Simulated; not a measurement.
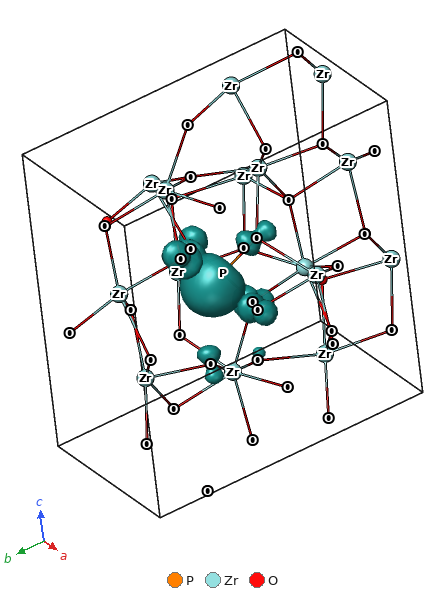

Figure 1: P on a zirconium site in ZrO2 (48-site supercell, relaxed). Density of the Kohn–Sham states between −0.64 and −0.49 eV from the Fermi level (set midway between the highest filled and lowest empty level), scaled to one electron: teal surface at 0.03 1/Å³, in the supercell (defect at the centre) seen at an oblique angle.

Host space group Pca2_1; k mesh 2×2×2, Gaussian smearing of 0.05 eV; spin-polarised. The P atom has relaxed 0.6 Å away from where it was put; distances are from its end position. Periodic copies of the defect are only 8.9 Å apart, so its states may overlap. The defect started at one place with small seeded moments; other sites and spin states weren't tried.

Computed with DFT PBE, scalar-relativistic, plane waves, PAW.

In a PAW calculation such maps are meaningful between the atoms, not at the nuclei.

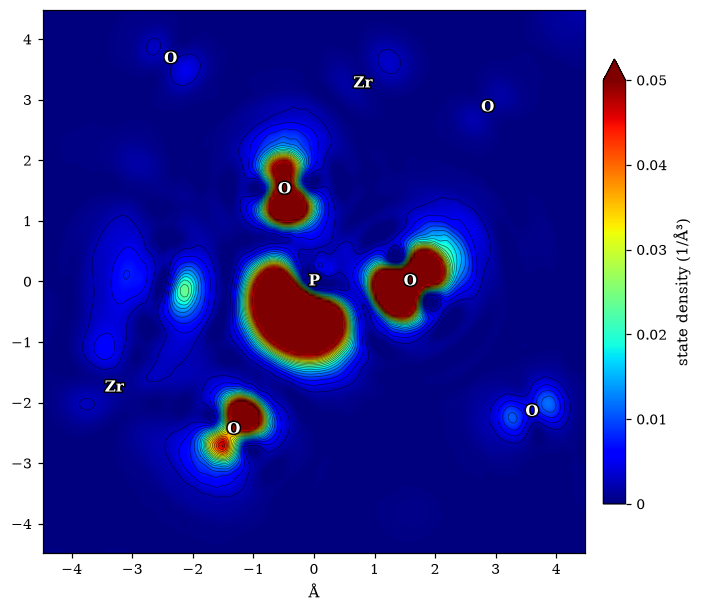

Second picture: a map on a plane through the defect site (centre) and two of its neighbours; periodic copies of the defect may show near the edges.

**Is this a localised defect state, and where does it sit?**

The state is localised: about 80 % of it stands above the even share that like atoms far from the site hold, and about 55 % lies on the four atoms within 1.7 Å of the site, out of 48. The largest shares are on the P atom at the site (30 %), one O atom 1.6 Å from the site (10 %), one O atom 2.5 Å from the site (10 %) and one O atom 1.6 Å from the site (10 %).
- Shares are sums over atomic cells sized by the Bader volumes.
- Projected on a minimal set of atomic orbitals, a measure other than the cells, its character is O 2p (50 %), P 3p (20 %) and P 3s (20 %).
- The window holds 1 spin-orbital, filled, all of one spin.
- The perfect supercell's gap on this k mesh is 3.9 eV (semilocal functionals narrow gaps, and a coarse mesh can miss the band edges).

Run times: 5.7 min (state densities), 22 s (perfect supercell) and 5.5 min (neutral defect), on 4 threads of Arm Neoverse N1 (shared host).
